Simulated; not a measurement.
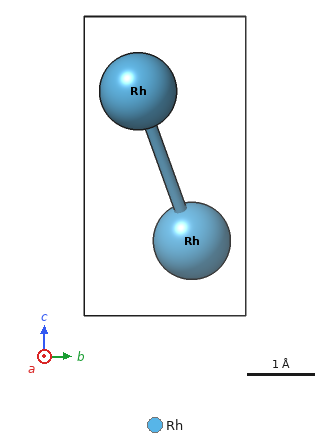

The structure as given in the input (ball-and-stick view of the cell of the calculation, along the a axis). Near neighbours in the crystal (not all of them lie inside the picture): Rh has 12 Rh at 2.76 to 2.79 Å.

**Rh: geometry relaxation**

- system: Rh (2 atoms in the cell)
- method: DFT r2SCAN, scalar-relativistic, plane waves, PAW, no spin polarisation

The structure derives from a Materials Project entry. It belongs to a series of runs on one base structure; here: volume × 1.10, shape and atoms relaxed.

**Log**
```
Engine: dft, x86_64-unknown-linux-gnu
Pseudopotentials: kind: paw
Pseudopotential: Rh, paw, valence charge 17, recommended cutoff 500 eV (meta_gga), Rh.paw
Functional definition: r2SCAN
  parameter k0 = 0.174
  parameter k1 = 0.065
  parameter a1 = 4.9479
  exchange = r2scan_x(k0 = k0, k1 = k1, a1 = a1)
  correlation = r2scan_c
Crystal: 2 atoms, lattice volume = 30.281 Å³
Basis set: ecut = 500 eV, 761 PW (Γ), exchange–correlation on 96×96×144 points (64 copies of the dense FFT grid, shifted against one another)
Bands: 21, of which v1, the nominal top of the filled ones, is band 17 counted from 1 (16 counted from 0)
Symmetry: 24 space group operations
Space group: P63/mmc (ITA 194), of the structure as read, at distance tolerance 3.1e-5 Å
k-points: 222 of 3240
Non-local potential: Rh, projectors of the file, l = 0: 3, l = 1: 2, l = 2: 2, l = 3: 1
PAW form: soft (Blöchl's): semilocal exchange-correlation on the pseudo side does not see the compensation charge
PAW frozen core: Rh, regenerated for the run's functional (the file was generated under x = pbe(κ = 0.804, μ = 0.2195149727645171), c = pbe(β = 0.06672455060314922))
PAW one-centre angular grid: Rh, 590 points (default); XC on 160 Gauss nodes
Initial density: superposition of atomic densities (neutral atoms: chi_scale 0, normalization atom), corrected by the library's trained network
Initial wavefunctions: pseudopotential atomic-orbital guess
Functional: x = r2scan, c = r2scan; τ floored in thin density (d = 2e-4 eV/Å³)
SCF iter   1: F=—  HF=-12830.244798 eV  |F-HF|=—  |Δ(HF+E_count)|=         —  Δρ=1.07e-2  dr2=8.77e-3  dr2_τ=8.93e-3  ethr=1.77e-3  ⟨swp⟩=4.9  Hψ=18605  notcnv=0
preconditioner: auto → none  [metal: Δε(μ)=0.006 eV  Ē_g=7.112 eV  σ=0.100 eV  W_gap=0.04  n_scr=8 (ndim 8)  ℏωp=28.6 eV  f_vac=0.000  D(μ)=3.67/eV (n_scr^D=42)  sad-step TF]
SCF iter   2: F=—  HF=-12830.262720 eV  |F-HF|=—  |Δ(HF+E_count)|=   1.79e-2  Δρ=6.26e-3  dr2=3.73e-3  dr2_τ=4.70e-4  ethr=2.58e-5  ⟨swp⟩=2.0  Hψ=8870  notcnv=0
SCF iter   3: F=—  HF=-12830.264840 eV  |F-HF|=—  |Δ(HF+E_count)|=   2.12e-3  Δρ=1.08e-3  dr2=3.23e-4  dr2_τ=5.51e-5  ethr=1.10e-5  ⟨swp⟩=2.0  Hψ=6713  notcnv=0
SCF iter   4: F=—  HF=-12830.264855 eV  |F-HF|=—  |Δ(HF+E_count)|=   1.49e-5  Δρ=4.97e-4  dr2=4.41e-5  dr2_τ=1.19e-5  ethr=9.50e-7  ⟨swp⟩=2.0  Hψ=8457  notcnv=0
SCF iter   5: F=—  HF=-12830.264865 eV  |F-HF|=—  |Δ(HF+E_count)|=   9.97e-6  Δρ=1.76e-4  dr2=3.16e-6  dr2_τ=5.24e-7  ethr=1.30e-7  ⟨swp⟩=2.5  Hψ=8098  notcnv=0
SCF iter   6: F=—  HF=-12830.264877 eV  |F-HF|=—  |Δ(HF+E_count)|=   1.19e-5  Δρ=4.77e-5  dr2=2.79e-7  dr2_τ=4.10e-8  ethr=9.30e-9  ⟨swp⟩=2.8  Hψ=8783  notcnv=0
SCF iter   7: F=-12830.264877 eV  HF=-12830.264877 eV  |F-HF|=4.83e-8  |Δ(HF+E_count)|=   2.21e-7  Δρ=1.02e-5  dr2=1.56e-8  dr2_τ=2.20e-9  ethr=2.94e-10  ⟨swp⟩=9.0  Hψ=31840  notcnv=0
SCF 1 converged in 7 iterations: F = -12830.264877 eV  dr2 = 1.56e-8
  greatest PAW one-centre occupation: 1.000 electrons in one spin orbital (limit 2), on the Rh atom at site 1 (counted from 0), in its partial waves of l = 0
relax step   1: F+E_penalty+E_count = -12830.26487713 eV  Δ(F+E_penalty+E_count) = +0.000e0 eV  max|allowed force component| = 2.197e-17 eV/Å  Δτ_max = 0.0000 Å  P = -20.793 GPa  Ω = 30.281 Å³  fix = [volume]  reactions: volume -20.793 GPa  (7 SCF iters, dr2 threshold 1.00e-7 eV, accepted)
Initial density: handed on by an earlier stage of this run
Initial wavefunctions: those handed on with the density
iter 1 solved again at ethr=3.99e-8 eV; its pass at ethr=3.10e-3 eV (dr2=1.36e-5 eV) is discarded
SCF iter   1: F=—  HF=-12830.264802 eV  |F-HF|=—  |Δ(HF+E_count)|=         —  Δρ=3.63e-4  dr2=7.66e-6  dr2_τ=1.16e-4  ethr=3.99e-8  ⟨swp⟩=3.4  Hψ=25392  notcnv=0
preconditioner: auto → none  [metal: Δε(μ)=0.002 eV  Ē_g=7.110 eV  σ=0.100 eV  W_gap=0.01  n_scr=8 (ndim 8)  ℏωp=28.6 eV  f_vac=0.000  D(μ)=3.65/eV (n_scr^D=42)]
SCF iter   2: F=—  HF=-12830.264908 eV  |F-HF|=—  |Δ(HF+E_count)|=   1.06e-4  Δρ=1.33e-4  dr2=1.39e-6  dr2_τ=2.21e-7  ethr=2.25e-8  ⟨swp⟩=2.0  Hψ=8507  notcnv=0
SCF iter   3: F=—  HF=-12830.264908 eV  |F-HF|=—  |Δ(HF+E_count)|=   4.48e-8  Δρ=4.14e-5  dr2=1.03e-7  dr2_τ=4.31e-8  ethr=4.08e-9  ⟨swp⟩=2.8  Hψ=8470  notcnv=0
SCF iter   4: F=-12830.264908 eV  HF=-12830.264908 eV  |F-HF|=1.25e-8  |Δ(HF+E_count)|=   2.43e-8  Δρ=1.80e-5  dr2=1.59e-8  dr2_τ=3.54e-9  ethr=2.76e-10  ⟨swp⟩=7.2  Hψ=27342  notcnv=0
SCF 2 converged in 4 iterations: F = -12830.264908 eV  dr2 = 1.59e-8
relax step   2: F+E_penalty+E_count = -12830.26490791 eV  Δ(F+E_penalty+E_count) = -3.078e-5 eV  max|allowed force component| = 1.735e-17 eV/Å  Δτ_max = 0.0000 Å  P = -20.785 GPa  Ω = 30.281 Å³  energy of the carried Pulay correction = +3.320e-7 eV  fix = [volume]  reactions: volume -20.785 GPa  (4 SCF iters, dr2 threshold 9.37e-8 eV, accepted)
Initial wavefunctions: pseudopotential atomic-orbital guess (no wavefunctions were taken with the density)
iter 1 solved again at ethr=2.50e-8 eV; its pass at ethr=3.10e-3 eV (dr2=8.50e-6 eV) is discarded
SCF iter   1: F=—  HF=-12830.264907 eV  |F-HF|=—  |Δ(HF+E_count)|=         —  Δρ=1.77e-5  dr2=1.61e-8  dr2_τ=5.90e-9  ethr=2.50e-8  ⟨swp⟩=3.7  Hψ=33492  notcnv=0
SCF iter   2: F=—  HF=-12830.264908 eV  |F-HF|=—  |Δ(HF+E_count)|=   6.98e-7  Δρ=9.67e-6  dr2=4.61e-9  dr2_τ=8.60e-10  ethr=4.74e-11  ⟨swp⟩=2.2  Hψ=7337  notcnv=0
SCF iter   3: F=—  HF=-12830.264908 eV  |F-HF|=—  |Δ(HF+E_count)|=   5.64e-9  Δρ=3.80e-6  dr2=1.69e-9  dr2_τ=2.16e-10  ethr=1.36e-11  ⟨swp⟩=2.1  Hψ=6925  notcnv=0
SCF iter   4: F=-12830.264908 eV  HF=-12830.264908 eV  |F-HF|=2.18e-11  |Δ(HF+E_count)|=  7.02e-10  Δρ=2.67e-7  dr2=1.87e-11  dr2_τ=4.46e-12  ethr=1.00e-12  ⟨swp⟩=4.8  Hψ=24364  notcnv=0
SCF 3 converged in 4 iterations: F = -12830.264908 eV  dr2 = 1.87e-11
relax step   3: F+E_penalty+E_count = -12830.26490751 eV  Δ(F+E_penalty+E_count) = +3.922e-7 eV  max|allowed force component| = 2.082e-17 eV/Å  Δτ_max = 0.0000 Å  P = -20.785 GPa  Ω = 30.281 Å³  fix = [volume]  reactions: volume -20.785 GPa  stress off target by 4.57e-3 GPa on what of the cell is left free  SCF on the basis re-selected at this cell (its energy is not comparable with the rows above)  (4 SCF iters)
```

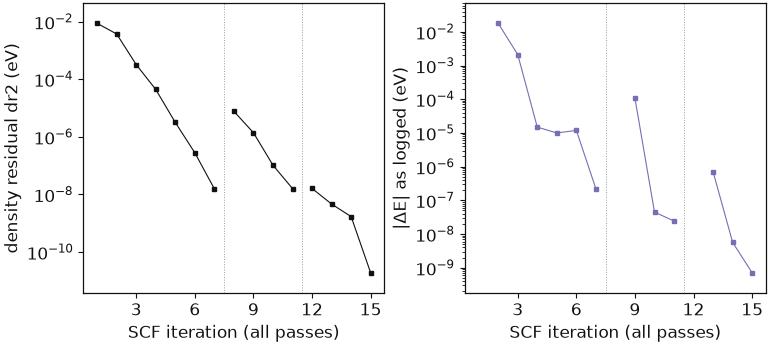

Convergence of the self-consistent field: density residual dr2 and size of the energy change against the SCF iteration. The dotted lines part the SCF passes of the relaxation: geometry steps, rejected trials and re-solves on a re-selected basis. The passes take 7, 4 and 4 iterations.

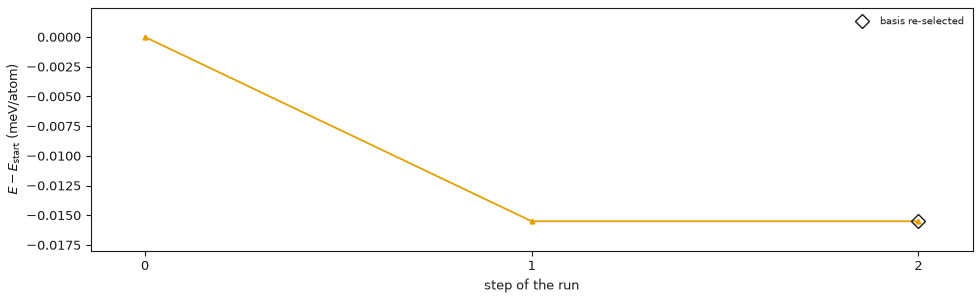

Progress of the relaxation, step by step (the first geometry is step 0 here and step 1 in the log). The energy falls by next to nothing (0.0 meV per atom) in 1 geometry step. All forces vanish by symmetry, so only the cell relaxes. The pressure goes from −20.79 to −20.78 GPa. The atoms keep their places relative to the cell (all moves are under 0.005 Å). The space group stays P6_3/mmc (No. 194). A last SCF at the same geometry on a re-selected plane-wave basis shifts the energy by next to nothing (0.0 meV per atom). (Atoms are counted from 1 in the order of the input.)

```
basis re-selected at this cell: Δ(F+E_penalty+E_count) = +3.922e-7 eV, ΔP = +0.000 GPa vs the last step (what re-selecting the basis moved, of the pressure what is left beyond the Pulay correction that the steps carried, after the strain that the cell walked since its last selection, with what the two solves' SCF thresholds leave and, on support functions, any second-order correction that the steps lacked; it is no measure of the basis error at this ecutwfc). This SCF's stress stands 4.57e-3 GPa from its target on what of the cell is left free (relax.cell.stress_tol is 1.00e-1 GPa) and its largest allowed force component is 2.08e-17 eV/Å (relax.f_tol is 1.00e-2 eV/Å): within both
SCF converged after 4 iterations
Free energy (F): -12830.264908 eV
Harris-Foulkes:  -12830.264908 eV  (|F-HF|=2.18e-11)
Internal energy: -12830.246648 eV  (E = F + TS)
E sigma→0 (E₀):  -12830.255778 eV
Entropy (-TS):   -0.018260 eV (-9.130 meV/atom)
Fermi energy:    19.664265 eV
--- Per-component energies (eV) ---
  E_band       = -282.026067
  E_kinetic    = 1140.513554
  E_local      = -3365.456111  (includes V_loc(G=0)·N_el)
  E_nonlocal   = 711.381874
  E_hartree    = 1181.555722
  E_xc         = -430.990053
  E_vxc        = -624.381389  (∫ρ·V_xc dr)
  E_paw        = -7208.419568  (= ΣΔE_a)
  E_vpaw       = -549.525753  (= ΣTr[D̂ρ^β])
  E_aug_tail   = 0.001337  (compensation charges beyond the density's cutoff)
  E_vtau       = 42.328781  (kinetic-family band-sum trace: ∫τ·v_τ [+ j·A + Jᵃ·Aᵃ] dr)
  E_ewald      = -4858.093483
  E_core_change = -0.739919  (= ΣΔE_core)
  E_smearing   = -0.018260  (= −TS)
  E_closure    = 0.000000  (closes the sum)
  Σ components = -12830.264908   (vs F -12830.264908, Δ=0.00e0)
--- Forces (eV/Å), atoms counted from 1 ---
  atom   1  Rh     0.00000000    -0.00000000     0.00000000
  atom   2  Rh     0.00000000     0.00000000     0.00000000
  max |Σ_I F_I| component: 9.25e-18 eV/Å
--- Stress (GPa, compression-positive) ---
      -20.782441      -0.000000       0.000000
       -0.000000     -20.782441       0.000000
        0.000000       0.000000     -20.789292
  P = ⅓ Tr σ = -20.7847 GPa (-207.847 kbar)
--- Band table (eV; the first three rows and the last of 222) ---
  k-point 0: bands = ["-61.2661", "-61.1786", "-28.6134", "-28.1010", "-28.1010", "-28.0310", "-28.0136", "-28.0136", "12.1309", "14.0422", "16.9496", "16.9577", "16.9577", "17.4269", "17.4269", "17.8781", "17.8781", "19.7698", "19.7698", "20.7606", "27.9376"]
  k-point 1: bands = ["-61.2640", "-61.1807", "-28.5995", "-28.0988", "-28.0988", "-28.0456", "-28.0157", "-28.0157", "12.2304", "14.0676", "16.9077", "16.9077", "16.9116", "17.3819", "17.3819", "17.9902", "17.9902", "19.7655", "19.7655", "20.3497", "28.4798"]
  k-point 2: bands = ["-61.2578", "-61.1870", "-28.5592", "-28.0927", "-28.0927", "-28.0880", "-28.0220", "-28.0220", "12.5195", "14.1329", "16.8109", "16.8187", "16.8187", "17.2628", "17.2628", "18.2591", "18.2591", "19.3993", "19.7376", "19.7376", "29.8247"]
  k-point 221: bands = ["-61.1670", "-61.1670", "-28.4730", "-28.4730", "-28.3339", "-28.3339", "-28.1261", "-28.1261", "15.2971", "15.2971", "15.8507", "15.8507", "16.8484", "16.8484", "18.0208", "18.0208", "19.8237", "19.8237", "26.9116", "26.9116", "28.9399"]
--- Relaxed structure (2 steps of the walk, 2 accepted, 1 SCFs on fresh bases) ---
  F+E_penalty+E_count = -12830.26490751 eV   max|allowed force component| = 2.082e-17 eV/Å   (the final SCF, on the basis selected at the relaxed cell)
  cell:  # Å, volume = 30.2812 Å³
    - [2.79443256276014, 0.0, 0.0]
    - [-1.39721628138007, 2.4200495885127333, 0.0]
    - [0.0, 0.0, 4.477703669263691]
  atoms:
    - { symbol: Rh, position: [0.6666666666666666, 0.3333333333333333, 0.75] }
    - { symbol: Rh, position: [0.3333333333333333, 0.6666666666666666, 0.25] }
```

**Trajectory as extended XYZ (Å, eV, eV/Å), 3 frames, from step=1 to step=3**
```
2
Lattice="2.7929 0.0000 0.0000 -1.3965 2.4187 0.0000 0.0000 0.0000 4.4825" Properties=species:S:1:pos:R:3:forces:R:3 step=1 energy=-12830.26488 pressure_GPa=-20.79
Rh    1.3965    0.8062    3.3619    0.0000   0.0000   0.0000
Rh    0.0000    1.6125    1.1206    0.0000   0.0000   0.0000
2
Lattice="2.7944 0.0000 0.0000 -1.3972 2.4200 0.0000 0.0000 0.0000 4.4777" Properties=species:S:1:pos:R:3:forces:R:3 step=2 energy=-12830.26491 pressure_GPa=-20.78
Rh    1.3972    0.8067    3.3583    0.0000   0.0000   0.0000
Rh    0.0000    1.6134    1.1194    0.0000   0.0000   0.0000
2
Lattice="2.7944 0.0000 0.0000 -1.3972 2.4200 0.0000 0.0000 0.0000 4.4777" Properties=species:S:1:pos:R:3:forces:R:3 step=3 energy=-12830.26491 pressure_GPa=-20.78
Rh    1.3972    0.8067    3.3583    0.0000   0.0000   0.0000
Rh    0.0000    1.6134    1.1194    0.0000   0.0000   0.0000
```

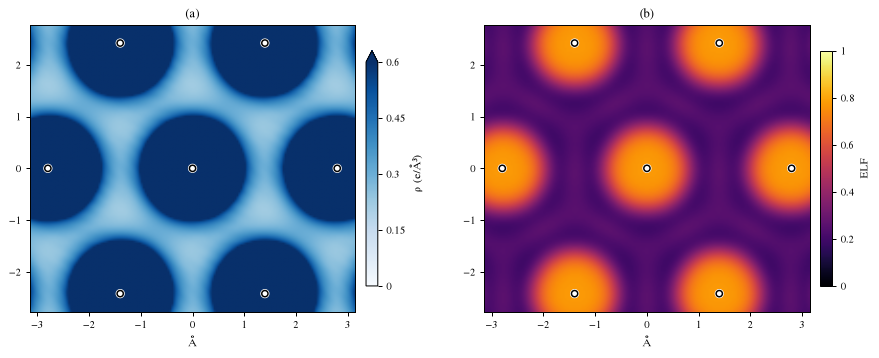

(a) valence electron density; (b) electron localisation function on the (001) plane of the conventional cell. Circles mark the nuclei in the plane (Rh). Away from the nuclei the density in this plane falls to 0.22 e/Å³ at its lowest. The strong features right at Rh lie inside the PAW spheres (semicore, d or f shells) and say nothing about bonding. In a PAW calculation such maps are meaningful between the atoms, not at the nuclei.

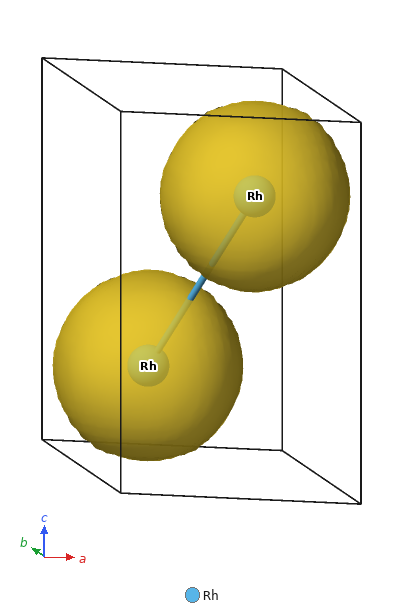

Isosurface of the valence electron density at 0.5 e/Å³ (yellow), seen slightly off an axis. Sticks mark near contacts. The outline is the cell set on symmetry axes. At this value the density breaks into separate islands; it holds about 85 % of the electrons treated as valence (semicore included). It is pinched off along the Rh–Rh (2.76 Å) contacts. On the grid the lowest density along these lines, outside the cores, is 0.33 e/Å³ (Rh–Rh, 2.76 Å).

This output came from the following input.

**Input file**
```yaml
crystal:
  lattice:
    - [2.7929225852, 0.0, 0.0]
    - [-1.3964612926, 2.4187419095, 0.0]
    - [0.0, 0.0, 4.4825466678]
  atoms:
    - { symbol: Rh, position: [0.6666666667, 0.3333333333, 0.75] }
    - { symbol: Rh, position: [0.3333333333, 0.6666666667, 0.25] }
basis:
  ecutwfc: 500
kpoints:
  mp_grid: { grid: [18, 18, 10] }
hamiltonian:
  xc: r2scan
scf:
  occupations: { method: gaussian, width: 0.1 }
output:
  forces: true
  stress: true
  eigenvalues: true
  write_density: true
  write_potential: true
  elf: true
  volumetric_format: npy
relax:
  adjacent_minimum: "off"
  f_tol: 0.01
  max_steps: 30
  cell: { stress_tol: 0.1, fix: [volume] }
```

Launch command:
```bash
dft run input.yaml --threads 1 --pin off --max-ram 2560MiB --backend cpu --events-out ev --progress --plain --runs-dir out
```

**Key numbers**

| quantity | value |
| --- | --- |
| outcome | converged |
| space group (tolerance 0.01 Å) | P6₃/mmc (194) |
| electrons treated | 34 |
| free energy | −12830.2649 eV |
| Fermi energy | 19.664 eV |
| gap on the k-point mesh | none (metallic) |
| pressure | −20.78 GPa |
| final volume | 30.28 Å³ |
| largest force (length of the vector) at the end | under 0.001 eV/Å |
| final cell | a = 2.794 Å, b = 2.794 Å, c = 4.478 Å, α = 90.00°, β = 90.00°, γ = 120.00° |
| hardware | 1 thread of Intel Xeon @ 2.90GHz (Ice Lake), 32 GiB of memory available, shared host |
| wall time | 48 s |
| peak memory | 0.58 GiB |

The cell is under a tension of 21 GPa at this level, so it is not at its volume of zero pressure.
